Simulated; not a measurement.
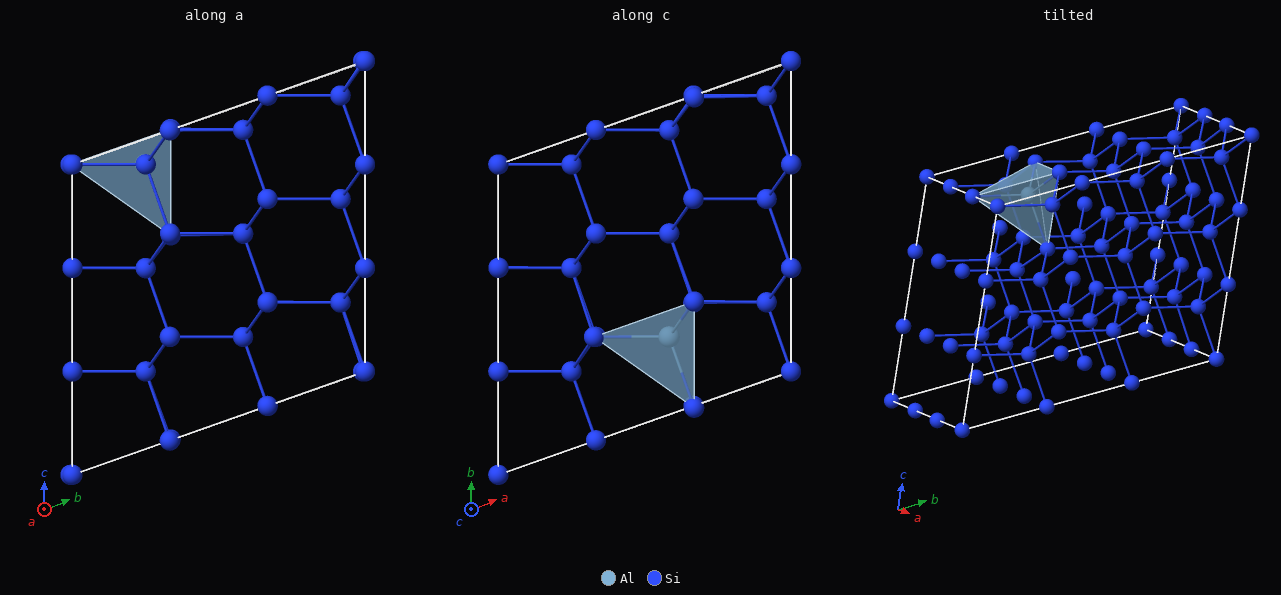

The crystal in a polyhedral representation, seen along the a axis, along the c axis and slightly off an axis. Lines trace the edges of the simulation cell. Cell: a = 11.604 Å, b = 11.604 Å, c = 11.604 Å, α = 60.00°, β = 60.00°, γ = 60.00°.

The stoichiometry is AlSi$_{53}$. It is face-centred cubic, space group F-43m (No. 216). Content of the cell: 1 Al, 53 Si (Z = 1). The polyhedra are AlSi4 tetrahedra; they share no atoms with one another. Each Al has four Si in a tetrahedral arrangement at about 2.4 Å. Coordination numbers (contacts within bonding distance): Si 4. The bonds build a three-dimensional framework.

It goes back to a structure listed in the Materials Project, repeated into a supercell with a point defect put in. The atoms were relaxed in a fixed cell with DFT PBE, scalar-relativistic, plane waves, PAW.

The PBE relaxation behind this (54 atoms in its input) took 31 s of wall time on 4 threads of Arm Neoverse V1, with a peak memory of 1.5 GiB. The host was shared, so the time is rough. The program was a development build.
